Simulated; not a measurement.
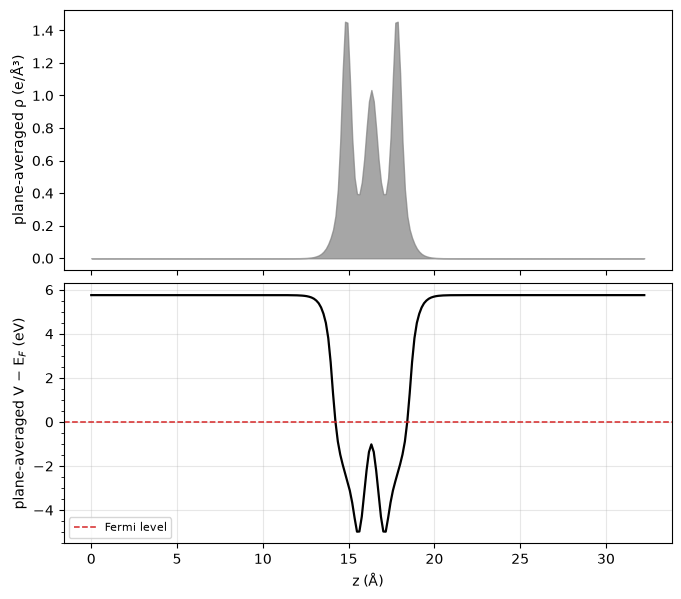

The picture shows: SnSe2 (slab). Plane average of the electrostatic potential energy of an electron and of the valence electron density across the slab.

Not relaxed (largest force 0.9 eV/Å).

All numbers below come from an electronic-structure code, DFT PBE+D3(BJ), scalar-relativistic, plane waves, PAW.

Question: How far above the Fermi level of the calculation is the vacuum level?

Answer: 5.8 eV. The slab has a gap, so where the Fermi level lies in it, or at its edge, is a convention, and this isn't a work function in the metallic sense.

Question: What are the slab's thickness and the vacuum gap?

Answer: The outermost nuclei are 3.0 Å apart, in 3 atomic planes; the rest of the cell's height, 29.4 Å, is vacuum.

Run time: the PBE+D3(BJ) single point behind this (3 atoms in its input) took 10 s of wall time on one thread of Arm Neoverse V2, with a peak memory of 0.56 GiB. The host was shared, and the program was a development build.
